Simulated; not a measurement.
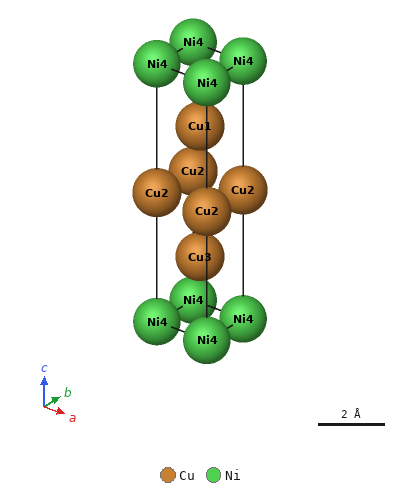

**Figure 1.** The structure (spheres-only view of the cell of the calculation, seen slightly off an axis; atoms are numbered from 1 in the order of the input).

## Cu$_{3}$Ni: single-point calculation (part 1 of 2)

System: Cu$_{3}$Ni (4 atoms in the cell).
Method: DFT, PBEsol, plane waves, PAW.

The structure derives from a Materials Project entry. The run did not end well. Figures and captions count atoms from 1; the log counts them from 0 in places.

What the program printed:
```
Engine: dft, aarch64-unknown-linux-gnu
Pseudopotentials: kind: paw
Pseudopotential: Cu, paw, valence charge 19, recommended cutoff 420 eV (normal), Cu.paw
Pseudopotential: Ni, paw, valence charge 18, recommended cutoff 420 eV (normal), Ni.paw
Functional definition: PBEsol
  exchange = pbesol_x
  correlation = pbesol_c
Crystal: 4 atoms, lattice volume = 44.336 Å³
Basis set: ecut = 420 eV, 865 PW (Γ), exchange–correlation on 36×36×120 points (8 copies of the dense FFT grid, shifted against one another)
Bands: 46, of which v1, the nominal top of the filled ones, is band 38 counted from 1 (37 counted from 0)
Symmetry: 8 space group operations
Space group: Cmmm (ITA 65), of the structure as read, at distance tolerance 3.5e-5 Å
Magnetic group: BNS 65.481 (UNI 579), of the structure as read, at distance tolerance 3.5e-5 Å
k-points: 364 of 1944
Non-local potential: Cu, projectors of the file, l = 0: 3, l = 1: 2, l = 2: 3, l = 3: 1
Non-local potential: Ni, projectors of the file, l = 0: 3, l = 1: 2, l = 2: 3, l = 3: 1
PAW form: soft (Blöchl's): semilocal exchange-correlation on the pseudo side does not see the compensation charge
PAW frozen core: Cu, regenerated for the run's functional, and the local potential with it (the file was generated under x = pbe(κ = 0.804, μ = 0.2195149727645171), c = pbe(β = 0.06672455060314922))
PAW frozen core: Ni, regenerated for the run's functional, and the local potential with it (the file was generated under x = pbe(κ = 0.804, μ = 0.2195149727645171), c = pbe(β = 0.06672455060314922))
PAW one-centre angular grid: Cu, 590 points (default); XC on 64 Gauss nodes
PAW one-centre angular grid: Ni, 590 points (default); XC on 64 Gauss nodes
Initial density: superposition of atomic densities (chi_scale 0.1, normalization cell)
Starting moments: Σ|m| = 0.28 μB on 1 of 4 sites
Initial wavefunctions: pseudopotential atomic-orbital guess
Functional: x = pbesol(κ = 0.804, μ = 0.12345679012345678), c = pbesol(β = 0.046)
SCF iter   1: F=—  HF=-25573.196996 eV  |F-HF|=—  |Δ(HF+E_count)|=         —  Δρ=1.69e-1 (↑1.69e-1 ↓1.63e-1)  dr2=4.24e1  dr2_m=1.10e-1  M=-0.035 μB ∫|m|=0.048 μB  β_m=0.05  ethr=3.10e-3  ⟨swp⟩=5.4  Hψ=105886  notcnv=0  defer=592
Mixer restart at iter 1: flushing history
preconditioner: auto → Kerker (q_TF=auto, 2.978 Å⁻¹)  [metal: Δε(μ)=0.001 eV  Ē_g=9.732 eV  σ=0.100 eV  W_gap=0.01  n_scr=18 (ndim 8)  ℏωp=36.6 eV  f_vac=0.000  D(μ)=2.96/eV (n_scr^D=38)]
spin=Collinear: Kerker preconditioning applied to the charge; magnetization (m = ρ↑ − ρ↓) channel mixes plain (no charge-response kernel on spin).
SCF iter   2: F=—  HF=-25572.458680 eV  |F-HF|=—  |Δ(HF+E_count)|=   7.38e-1  Δρ=1.41e-1 (↑1.41e-1 ↓1.37e-1)  dr2=3.12e1  dr2_m=9.75e-2  M=-0.036 μB ∫|m|=0.052 μB  β_m=0.18  ethr=3.10e-3  ⟨swp⟩=2.0  Hψ=43404  notcnv=0  defer=1837
SCF iter   3: F=—  HF=-25571.352222 eV  |F-HF|=—  |Δ(HF+E_count)|=    1.11e0  Δρ=3.39e-2 (↑3.39e-2 ↓2.76e-2)  dr2=4.39e0  dr2_m=4.08e-2  M=-0.032 μB ∫|m|=0.043 μB  β_m=0.34  ethr=3.10e-3  ⟨swp⟩=3.1  Hψ=68116  notcnv=0  defer=1839
SCF iter   4: F=—  HF=-25571.282445 eV  |F-HF|=—  |Δ(HF+E_count)|=   6.98e-2  Δρ=2.71e-2 (↑2.71e-2 ↓2.17e-2)  dr2=3.40e0  dr2_m=1.35e-2  M=-0.017 μB ∫|m|=0.024 μB  β_m=0.40  ethr=3.10e-3  ⟨swp⟩=2.1  Hψ=43429  notcnv=0  defer=1958
SCF iter   5: F=—  HF=-25571.117175 eV  |F-HF|=—  |Δ(HF+E_count)|=   1.65e-1  Δρ=1.28e-2 (↑1.28e-2 ↓1.26e-2)  dr2=1.21e0  dr2_m=4.77e-4  M=-0.009 μB ∫|m|=0.013 μB  β_m=0.54  ethr=3.10e-3  ⟨swp⟩=2.3  Hψ=38651  notcnv=0  defer=1961
SCF iter   6: F=—  HF=-25571.173365 eV  |F-HF|=—  |Δ(HF+E_count)|=   5.62e-2  Δρ=1.99e-2 (↑1.99e-2 ↓1.98e-2)  dr2=5.87e-1  dr2_m=9.17e-5  M=-0.011 μB ∫|m|=0.014 μB  β_m=0.44  ethr=1.62e-3  ⟨swp⟩=2.4  Hψ=53700  notcnv=0  defer=1951
SCF iter   7: F=—  HF=-25571.112239 eV  |F-HF|=—  |Δ(HF+E_count)|=   6.11e-2  Δρ=2.88e-3 (↑2.77e-3 ↓2.88e-3)  dr2=7.30e-2  dr2_m=8.68e-5  M=-0.018 μB ∫|m|=0.022 μB  β_m=0.50  ethr=7.83e-4  ⟨swp⟩=2.3  Hψ=51958  notcnv=0  defer=1953
SCF iter   8: F=—  HF=-25571.107221 eV  |F-HF|=—  |Δ(HF+E_count)|=   5.02e-3  Δρ=6.05e-3 (↑5.86e-3 ↓6.05e-3)  dr2=4.06e-2  dr2_m=6.98e-6  M=-0.017 μB ∫|m|=0.021 μB  β_m=0.49  ethr=9.74e-5  ⟨swp⟩=1.7  Hψ=39450  notcnv=0  defer=1937
SCF iter   9: F=—  HF=-25571.108052 eV  |F-HF|=—  |Δ(HF+E_count)|=   8.31e-4  Δρ=1.41e-3 (↑1.41e-3 ↓1.41e-3)  dr2=6.07e-3  dr2_m=8.27e-7  M=-0.016 μB ∫|m|=0.019 μB  β_m=0.55  ethr=5.42e-5  ⟨swp⟩=2.0  Hψ=47046  notcnv=0  defer=1928
SCF iter  10: F=—  HF=-25571.107496 eV  |F-HF|=—  |Δ(HF+E_count)|=   5.55e-4  Δρ=4.63e-4 (↑4.55e-4 ↓4.63e-4)  dr2=4.73e-4  dr2_m=4.86e-7  M=-0.015 μB ∫|m|=0.018 μB  β_m=0.77  ethr=8.10e-6  ⟨swp⟩=1.0  Hψ=36735  notcnv=0  defer=1918
SCF iter  11: F=—  HF=-25571.107615 eV  |F-HF|=—  |Δ(HF+E_count)|=   1.18e-4  Δρ=1.32e-4 (↑1.32e-4 ↓1.29e-4)  dr2=3.75e-5  dr2_m=1.97e-7  M=-0.015 μB ∫|m|=0.018 μB  β_m=0.80  ethr=6.31e-7  ⟨swp⟩=2.0  Hψ=46707  notcnv=0  defer=1918
SCF iter  12: F=—  HF=-25571.107615 eV  |F-HF|=—  |Δ(HF+E_count)|=   5.22e-8  Δρ=6.24e-5 (↑3.60e-5 ↓6.24e-5)  dr2=5.57e-6  dr2_m=2.12e-7  M=-0.014 μB ∫|m|=0.017 μB  β_m=0.90  ethr=5.00e-8  ⟨swp⟩=1.4  Hψ=43682  notcnv=0  defer=1918
SCF iter  13: F=—  HF=-25571.107614 eV  |F-HF|=—  |Δ(HF+E_count)|=   3.68e-7  Δρ=5.41e-5 (↑5.41e-5 ↓3.61e-5)  dr2=5.21e-7  dr2_m=6.56e-7  M=-0.014 μB ∫|m|=0.017 μB  β_m=0.95  ethr=7.43e-9  ⟨swp⟩=1.9  Hψ=37092  notcnv=0  defer=1918
SCF iter  14: F=—  HF=-25571.107615 eV  |F-HF|=—  |Δ(HF+E_count)|=   1.83e-7  Δρ=4.48e-5 (↑4.35e-5 ↓4.48e-5)  dr2=5.65e-7  dr2_m=5.79e-7  M=-0.013 μB ∫|m|=0.016 μB  β_m=0.97  ethr=6.95e-10  ⟨swp⟩=2.0  Hψ=48101  notcnv=0  defer=1918
SCF iter  15: F=—  HF=-25571.107615 eV  |F-HF|=—  |Δ(HF+E_count)|=   6.09e-7  Δρ=8.90e-5 (↑8.90e-5 ↓4.64e-5)  dr2=5.93e-6  dr2_m=5.46e-7  M=-0.013 μB ∫|m|=0.015 μB  β_m=0.99  ethr=6.95e-10  ⟨swp⟩=2.0  Hψ=60878  notcnv=0  defer=1919  recentre
SCF iter  16: F=—  HF=-25571.107615 eV  |F-HF|=—  |Δ(HF+E_count)|=   2.07e-8  Δρ=6.74e-5 (↑5.83e-5 ↓6.74e-5)  dr2=5.27e-6  dr2_m=1.36e-7  M=-0.012 μB ∫|m|=0.014 μB  β_m=0.69  ethr=6.95e-10  ⟨swp⟩=2.0  Hψ=60919  notcnv=0  defer=1918
SCF iter  17: F=—  HF=-25571.107615 eV  |F-HF|=—  |Δ(HF+E_count)|=   5.01e-7  Δρ=3.84e-5 (↑2.51e-5 ↓3.84e-5)  dr2=1.20e-6  dr2_m=1.20e-7  M=-0.010 μB ∫|m|=0.013 μB  β_m=0.54  ethr=6.95e-10  ⟨swp⟩=2.0  Hψ=60913  notcnv=0  defer=1919
SCF iter  18: F=—  HF=-25571.107615 eV  |F-HF|=—  |Δ(HF+E_count)|=   5.98e-8  Δρ=3.59e-5 (↑3.16e-5 ↓3.59e-5)  dr2=1.37e-6  dr2_m=2.20e-7  M=-0.009 μB ∫|m|=0.010 μB  β_m=0.15  ethr=6.95e-10  ⟨swp⟩=2.0  Hψ=52319  notcnv=0  defer=1919
SCF iter  19: F=—  HF=-25571.107615 eV  |F-HF|=—  |Δ(HF+E_count)|=   8.78e-8  Δρ=1.79e-5 (↑1.74e-5 ↓1.79e-5)  dr2=3.25e-7  dr2_m=6.92e-8  M=-0.008 μB ∫|m|=0.009 μB  β_m=0.49  ethr=6.95e-10  ⟨swp⟩=2.0  Hψ=46875  notcnv=0  defer=1919
SCF iter  20: F=—  HF=-25571.107615 eV  |F-HF|=—  |Δ(HF+E_count)|=   1.20e-7  Δρ=2.50e-5 (↑9.09e-6 ↓2.50e-5)  dr2=5.32e-7  dr2_m=7.78e-8  M=-0.005 μB ∫|m|=0.006 μB  β_m=0.22  ethr=4.33e-10  ⟨swp⟩=2.0  Hψ=58160  notcnv=0  defer=1919
SCF iter  21: F=—  HF=-25571.107615 eV  |F-HF|=—  |Δ(HF+E_count)|=   6.10e-8  Δρ=1.37e-5 (↑1.35e-5 ↓1.37e-5)  dr2=1.43e-7  dr2_m=3.97e-8  M=-0.004 μB ∫|m|=0.005 μB  β_m=0.51  ethr=4.33e-10  ⟨swp⟩=2.0  Hψ=51790  notcnv=0  defer=1919
SCF iter  22: F=—  HF=-25571.107615 eV  |F-HF|=—  |Δ(HF+E_count)|=   4.67e-8  Δρ=1.01e-5 (↑7.87e-6 ↓1.01e-5)  dr2=2.18e-7  dr2_m=1.04e-9  M=-0.001 μB ∫|m|=0.001 μB  β_m=0.61  ethr=1.90e-10  ⟨swp⟩=2.0  Hψ=58826  notcnv=0  defer=1919
SCF iter  23: F=—  HF=-25571.107615 eV  |F-HF|=—  |Δ(HF+E_count)|=   2.75e-8  Δρ=7.94e-6 (↑7.84e-6 ↓7.94e-6)  dr2=1.30e-7  dr2_m=1.36e-11  M=0.000 μB ∫|m|=0.000 μB  β_m=0.52  ethr=1.90e-10  ⟨swp⟩=2.0  Hψ=55193  notcnv=0  defer=1919
SCF iter  24: F=—  HF=-25571.107615 eV  |F-HF|=—  |Δ(HF+E_count)|=   9.20e-9  Δρ=5.21e-6 (↑5.21e-6 ↓5.09e-6)  dr2=5.18e-8  dr2_m=3.42e-12  M=-0.000 μB ∫|m|=0.000 μB  β_m=0.76  ethr=1.73e-10  ⟨swp⟩=1.1  Hψ=33591  notcnv=0  defer=1918
SCF iter  25: F=-25571.107615 eV  HF=-25571.107615 eV  |F-HF|=6.90e-9  |Δ(HF+E_count)|=   4.64e-9  Δρ=2.18e-6 (↑2.18e-6 ↓1.83e-6)  dr2=7.26e-9  dr2_m=1.61e-11  M=-0.000 μB ∫|m|=0.000 μB  ethr=6.90e-11  ⟨swp⟩=8.0  Hψ=139891  notcnv=0
SCF 1 converged in 25 iterations: F = -25571.107615 eV  dr2 = 7.26e-9
  greatest PAW one-centre occupation: 1.001 electrons in one spin orbital (limit 2), on the Ni atom at site 3 (counted from 0), in its partial waves of l = 1
Initial density: read from a saved state, or passed on in memory by an earlier SCF of this step, an earlier step, the calling program or the single point that the run made first
Starting moments: Σ|m| = 0.28 μB on 1 of 4 sites; this step starts from the density that it was given
Initial wavefunctions: those read from a saved state, or passed on in memory by an earlier step or the calling program
iter 1 solved again at ethr=9.67e-12 eV; its pass at ethr=1.33e-6 eV (dr2=7.25e-9 eV) is discarded
SCF iter   1: F=—  HF=-25571.107615 eV  |F-HF|=—  |Δ(HF+E_count)|=         —  Δρ=2.18e-6 (↑2.18e-6 ↓1.83e-6)  dr2=7.25e-9  dr2_m=1.59e-11  M=-0.000 μB ∫|m|=0.000 μB  ethr=9.67e-12  ⟨swp⟩=1.0  Hψ=139238  notcnv=0
preconditioner: auto → Kerker (q_TF=auto, 2.978 Å⁻¹)  [metal: Δε(μ)=0.008 eV  Ē_g=10.886 eV  σ=0.100 eV  W_gap=0.05  n_scr=18 (ndim 8)  ℏωp=36.6 eV  f_vac=0.000  D(μ)=2.33/eV (n_scr^D=22)]
spin=Collinear: Kerker preconditioning applied to the charge; magnetization (m = ρ↑ − ρ↓) channel mixes plain (no charge-response kernel on spin).
SCF iter   2: F=—  HF=-25571.107615 eV  |F-HF|=—  |Δ(HF+E_count)|=   1.30e-7  Δρ=3.63e-5 (↑3.59e-5 ↓3.63e-5)  dr2=3.12e-6  dr2_m=1.43e-11  M=-0.000 μB ∫|m|=0.000 μB  β_m=0.05  ethr=9.67e-12  ⟨swp⟩=4.5  Hψ=84568  notcnv=0
SCF iter   3: F=—  HF=-25571.107615 eV  |F-HF|=—  |Δ(HF+E_count)|=   6.69e-8  Δρ=2.33e-5 (↑2.30e-5 ↓2.33e-5)  dr2=1.50e-6  dr2_m=1.48e-11  M=-0.000 μB ∫|m|=0.000 μB  β_m=0.10  ethr=9.67e-12  ⟨swp⟩=2.0  Hψ=64558  notcnv=0
SCF iter   4: F=-25571.107615 eV  HF=-25571.107615 eV  |F-HF|=8.81e-8  |Δ(HF+E_count)|=   5.11e-8  Δρ=2.61e-6 (↑2.61e-6 ↓2.52e-6)  dr2=8.88e-8  dr2_m=1.56e-11  M=-0.000 μB ∫|m|=0.000 μB  ethr=9.67e-12  ⟨swp⟩=1.6  Hψ=96581  notcnv=0
SCF 2 converged in 4 iterations: F = -25571.107615 eV  dr2 = 8.88e-8
WARN: the run takes no state from an SCF along what the orbitals of the run's state read of its open shells (or to have them read: on a GPU, or by another smearing), with the run's symmetry operations kept: the memory left no room for the minimisation of its SCF, so that no field was tried
Starting moments: Σ|m| = 2 μB on 1 of 4 sites
```

Timing: the run behind this (4 atoms in its input) was stopped at its time limit after 6.7 min of wall time on one thread of Arm Neoverse V2, with a peak memory of 1.4 GiB. The command was `dft run input.yaml --threads 1 --pin off --max-ram 2560MiB --backend cpu --events-out ev --progress --plain --runs-dir out`. The host was shared with other jobs. The program was a development build.
